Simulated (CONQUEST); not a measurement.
## Single-point calculation at one volume of an equation of state, with input and output: CuI

System: CuI (P6₃mc, 8 atoms in the cell).
Method: Kohn-Sham DFT of a periodic cell, PBE, PseudoDojo NC PBE, no spin polarisation (CONQUEST 1.3).

The structure derives from an entry of the Crystallography Open Database. It belongs to a series of runs on one base structure; here: volume scaled by 1.02.

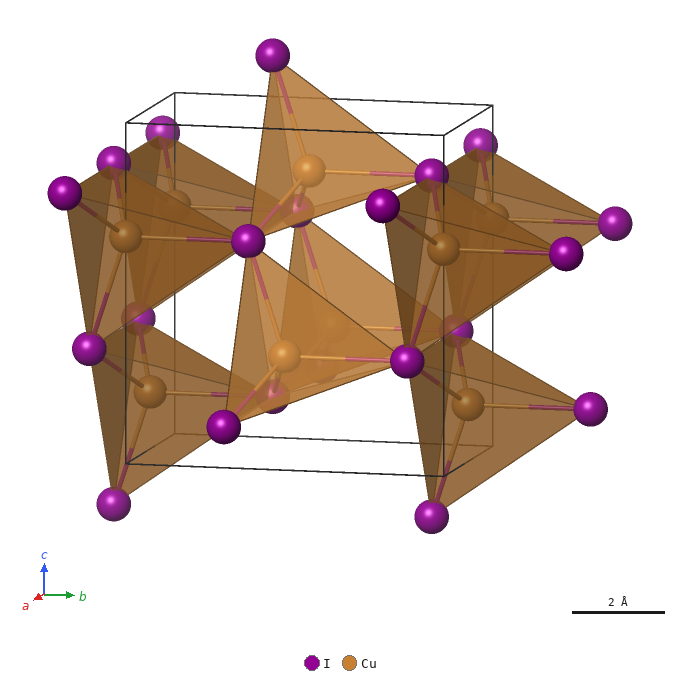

Fig. 1: The input geometry (polyhedral view of the cell of the calculation, seen slightly off an axis; polyhedra are completed across the faces of the cell).

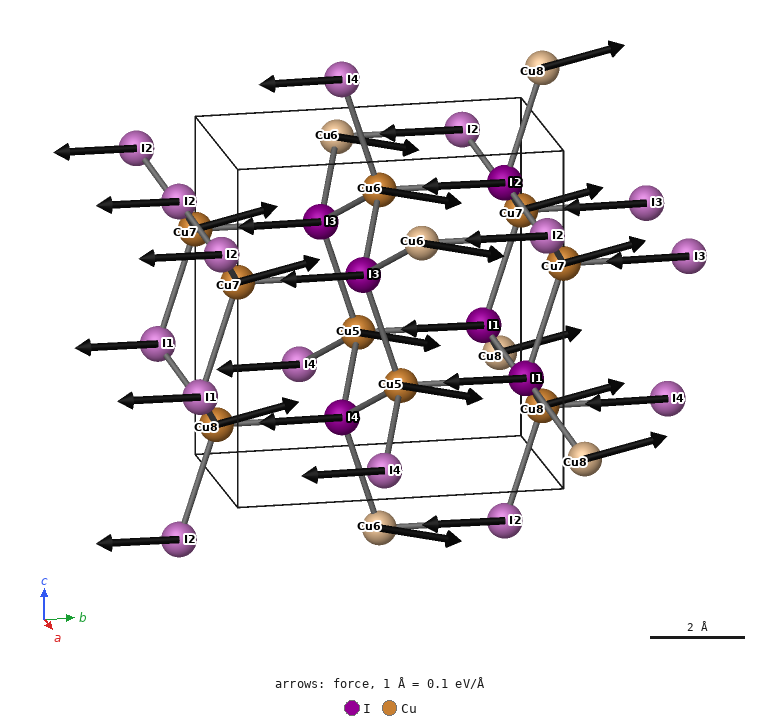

Fig. 2: Forces on the atoms as black arrows (ball-and-stick view of the cell of the calculation, seen slightly off an axis; neighbours outside the cell are drawn fainter; atoms are numbered from 1 in the order of the input). The largest act on all 4 Cu atoms (0.19 eV/Å); all 4 I atoms (0.18 eV/Å). The geometry is not a stationary point of this energy.

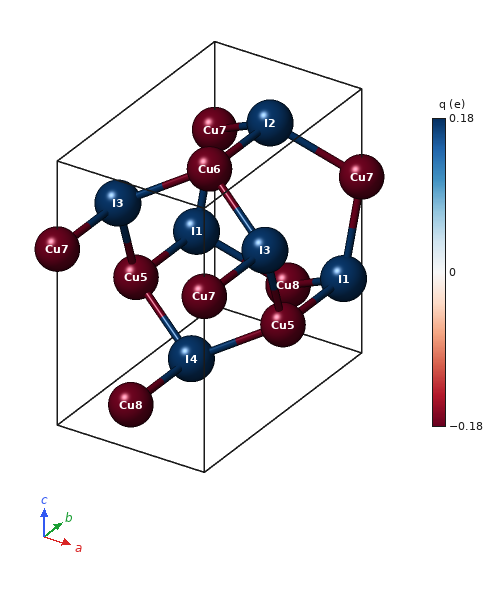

Fig. 3: Mulliken charges, as the colour of each atom (ball-and-stick view of the cell of the calculation, seen at an oblique angle; atoms are numbered from 1 in the order of the input). By element: I +0.17 and Cu −0.17 e.

These pictures come from the run below.

### The input
```
IO.Title CuI
IO.Coordinates coords.dat
IO.FractionalAtomicCoords T
IO.Iprint 2
IO.Iprint_init 1
General.NumberOfSpecies 2
General.PseudopotentialType hamann
AtomMove.TypeOfRun static
AtomMove.FullStress T
Grid.PointsAlongX 48
Grid.PointsAlongY 80
Grid.PointsAlongZ 80
DM.SolutionMethod diagon
Diag.MPMesh T
Diag.GammaCentred T
Diag.MPMeshX 6
Diag.MPMeshY 4
Diag.MPMeshZ 4
Diag.kT 0.00183747
minE.SCTolerance 1e-6
SC.MaxIters 100
IO.AtomChargeOutput T
%block ChemicalSpeciesLabel
1 126.900 I
2 63.550 Cu
%endblock
```

Launched with:
```bash
Conquest
```

### Output
```
Simulation cell dimensions:     8.1987 a0 x    13.4869 a0 x    14.2005 a0

      Atomic coordinates (a0)
         Atom         X         Y         Z  Species
            1    0.0000   11.9359    4.7335        1
            2    4.0993   11.9359   11.8337        1
            3    0.0000    5.1925    9.4670        1
            4    4.0993    5.1925    2.3667        1
            5    0.0000    6.7434    4.7335        2
            6    4.0993    6.7434   11.8337        2
            7    0.0000    0.0000    9.4670        2
            8    4.0993    0.0000    2.3667        2

         Monkhorst-Pack mesh:   6 x   4 x   4 gamma-centred
        This calculation includes non-local pseudopotentials,
         with a maximum core radius of      7.11619042

    Job title: CuI
    Job to be run: static calculation

    Ground state search:
      Support functions represented with PAO basis
      1:1 PAO to SF mapping
      Non-spin-polarised electrons
      Solving for the K matrix using diagonalisation
      Using Fermi-Dirac smearing

    Integration grid size:     48 x   80 x   80

    Integration grid spacing:  0.171 a0 x 0.169 a0 x 0.178 a0

    Number of species:  2
    --------------------------------------------------------
    |   #  mass (au)  Charge (e)  SF Rad (a0)  NSF  Label  |
    --------------------------------------------------------
    |   1    126.900       7.000        6.745   13  I      |
    |   2     63.550      19.000        7.455   19  Cu     |
    --------------------------------------------------------
          SCF tolerance:                 0.00000100
          SCF iterations:               100

    The functional used will be GGA PBE96

           radial cut-off to be used is taken to be max PAO cut-off radius for this species:    6.503269

           greatest ang. mom. for making density from PAOs:  2

           radial cut-off to be used is taken to be max PAO cut-off radius for this species:    7.116190

           greatest ang. mom. for making density from PAOs:  2
    Minimum blocs/proc is     4800. Maximum blocs/proc is     4800
    set_atom_dens: In set_atomic_density, electrons :     104.000000000000
 matrix_size & matrix_size_padH =          128         128

    Screened ion int: energy:    -694.785905682501 Ha

    new_SC_potl: Starting.  Tolerance:  0.10000E-05

    PulayMixSC: Starting Pulay mixing, A_up =  0.500 A_dn =  0.500
    PulayMixSC: Spin non-polarised calculation.
          Harris-Foulkes Energy            :      -810.193886095065750 Ha
          GroundState Energy (E-(1/2)TS)   :      -810.193887902485358 Ha
          Free Energy (E-TS)               :      -810.193889709904852 Ha
          DFT Total Energy                 :      -810.046448750147874 Ha
          Total number of electrons        :       103.999999999999361
    PulayMixSC: Pulay iteration     1 residual:              0.18743E-02
          Harris-Foulkes Energy            :      -810.173227604065232 Ha
          (TS=0 as O(N) or entropic contribution is negligible)
          DFT Total Energy                 :      -810.112436455327838 Ha
          Total number of electrons        :       104.000055771273480
    PulayMixSC: Pulay iteration     2 residual:              0.11479E-02
          Harris-Foulkes Energy            :      -810.152414802613521 Ha
          (TS=0 as O(N) or entropic contribution is negligible)
          DFT Total Energy                 :      -810.152091288950828 Ha
          Total number of electrons        :       104.000073022164329
    PulayMixSC: Pulay iteration     3 residual:              0.17517E-03
          Harris-Foulkes Energy            :      -810.152326306810551 Ha
          (TS=0 as O(N) or entropic contribution is negligible)
          DFT Total Energy                 :      -810.152273304918026 Ha
          Total number of electrons        :       104.000100115996261
    PulayMixSC: Pulay iteration     4 residual:              0.45034E-04
          Harris-Foulkes Energy            :      -810.152311287228144 Ha
          (TS=0 as O(N) or entropic contribution is negligible)
          DFT Total Energy                 :      -810.152307827665254 Ha
          Total number of electrons        :       104.000109877814396
    PulayMixSC: Pulay iteration     5 residual:              0.90922E-05
          Harris-Foulkes Energy            :      -810.152310244124919 Ha
          (TS=0 as O(N) or entropic contribution is negligible)
          DFT Total Energy                 :      -810.152310007427786 Ha
          Total number of electrons        :       104.000109889013444
    PulayMixSC: Pulay iteration     6 residual:              0.23756E-05
          Harris-Foulkes Energy            :      -810.152310169133330 Ha
          (TS=0 as O(N) or entropic contribution is negligible)
          DFT Total Energy                 :      -810.152310165201584 Ha
          Total number of electrons        :       104.000109920000810
    PulayMixSC: Pulay iteration     7 residual:              0.37181E-06
    PulayMixSC: Reached SCF tolerance of  0.37181E-06 after      7 iterations
      | Number of electrons      =       104.000110
      |* band energy as 2Tr[K.H] =      -120.028992435578772 Ha
      |  screened ion-ion energy =      -694.785905682501266 Ha
      |  Ha correction           =         4.579058770037697 Ha
      |  XC correction           =         0.083513610346062 Ha
      |* Harris-Foulkes energy   =      -810.152310169133330 Ha
      |* DFT total energy        =      -810.152310165201584 Ha
      |  estimated accuracy      =        -0.000000003931746 Ha

    force: Forces on atoms (Ha/a0)
    force:  Atom   X              Y              Z
    force:     1   0.0000000000  -0.0035454514   0.0000235923
    force:     2  -0.0000000000  -0.0035454514   0.0000235923
    force:     3  -0.0000000000  -0.0035454514  -0.0000235923
    force:     4   0.0000000000  -0.0035454514  -0.0000235923
    force:     5  -0.0000000000   0.0035291208  -0.0007843207
    force:     6  -0.0000000000   0.0035291208  -0.0007843207
    force:     7   0.0000000000   0.0035291208   0.0007843207
    force:     8  -0.0000000000   0.0035291208   0.0007843207

    force: Maximum force :        0.00354545(Ha/a0) on atom         1 in y direction
    force: Force Residual:        0.00358055 Ha/a0
    force: Total stress:         -0.32990364     0.00000000    -0.00000000 GPa
                            -0.00000000     0.83976427     0.00000000
                            -0.00000000     0.00000000    -0.36756261
    force: Average pressure:     -0.04743267 GPa

    force: Finished force
    get_E_and_F: Change in energy during last step of electronic optimisation:  0.74992E-07

    BIBLIOGRAPHY: Please consider citing the following references in the conquest.bib file

    CONQUEST:         Bowler2002pt, Miyazaki2004, Nakata2020
    Basis:            Bowler2019
    DM:               Bowler:2006xr
    Pseudopotentials: Hamann2013, Bowler2019
    XC functional:    Perdew1996
```

### File coords.dat
```
    8.1986597095     0.0000000000     0.0000000000
    0.0000000000    13.4868903342     0.0000000000
    0.0000000000     0.0000000000    14.2004951715
8
  0.0000000000   0.8850000000   0.3333333330 1 T T T
  0.5000000000   0.8850000000   0.8333333330 1 T T T
  0.0000000000   0.3850000000   0.6666666670 1 T T T
  0.5000000000   0.3850000000   0.1666666670 1 T T T
  0.0000000000   0.5000000000   0.3333333330 2 T T T
  0.5000000000   0.5000000000   0.8333333330 2 T T T
  0.0000000000   0.0000000000   0.6666666670 2 T T T
  0.5000000000   0.0000000000   0.1666666670 2 T T T
```

### Results in brief

| quantity | value |
| --- | --- |
| outcome | converged |
| space group (tolerance 0.01 Å) | P6₃mc (186) |
| electrons treated | 104 |
| free energy | −22045.3674 eV |
| Fermi energy | −3.892 eV |
| gap on the k-point mesh | 1.37 eV |
| pressure | −0.05 GPa |
| largest force (length of the vector) | 0.186 eV/Å |
| hardware | 1 thread of Intel Xeon @ 2.50GHz (Skylake/Cascade Lake), 16 GiB of memory available, shared host |
| wall time | 1.8 min |
| peak memory | 1.5 GiB |
